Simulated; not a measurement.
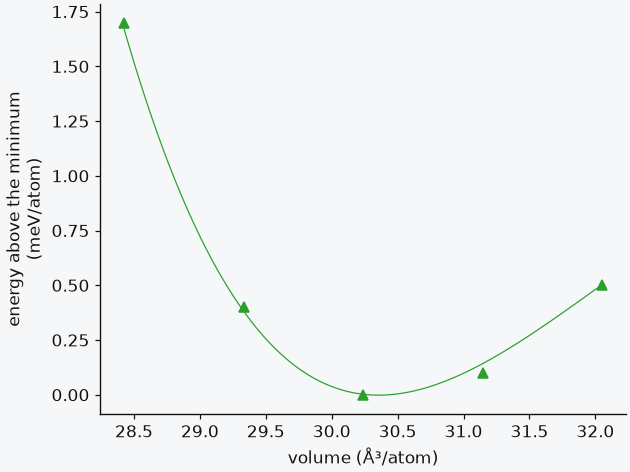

The plot gives the computed energy above the minimum against volume for SnSe₂, space group P-3m1 (No. 164).

The given structure:
```
Sn Se
1.0
     3.87177    0.00000    0.00000
    -1.93588    3.35305    0.00000
     0.00000    0.00000    6.98787
Sn Se
1 2
Direct
  0.00000 0.00000 0.00000
  0.33333 0.66667 0.22815
  0.66667 0.33333 0.77185
```

Calculation: third-order Birch-Murnaghan fit to density functional energies at scaled volumes of the given relaxed cell, shape and atoms relaxed at each volume (as far as symmetry leaves them free); energies count from the fitted minimum; plane waves with PAW datasets, Γ-centred k mesh. Level: PBE, no spin polarisation.

```csv
setting,value
wave cutoff,420 eV
k mesh,12×12×4
occupations,Gaussian
smearing width,0.02 eV
```

From this curve and the settings, what does the calculation give for the pressure and gap on the k mesh at the same points?

The pressure falls from 0.40 GPa at volume 28.425 Å³/atom to −0.09 GPa at 32.054 Å³/atom, and changes sign near 30.37 Å³/atom. The gap on the k mesh stays open and runs from 0.680 eV at volume 28.425 Å³/atom to 0.730 eV at 32.054 Å³/atom.

```tsv
volume (Å³/atom)	pressure (GPa)	gap on the k mesh (eV)
28.425	0.40	0.680
29.332	0.17	0.681
30.239	0.01	0.701
31.147	-0.06	0.714
32.054	-0.09	0.730
```

Limits of the calculation: a crossing between the sampled k points may be missed; pressure derivative unusual; weakly bound, no dispersion correction.

Wall-clock times with 3 atoms in the input, where recorded: PBE fixed-volume relaxation (4 runs), 48 to 62 s each; PBE cell relaxation, 77 s. They ran on one thread of Arm Neoverse V2. Launch command: `dft run input.yaml --threads 1 --pin off --max-ram 2560MiB --backend cpu --events-out ev --progress --plain --runs-dir out`. This isn't a like-for-like benchmark. The hosts were shared, and the program was a development build.
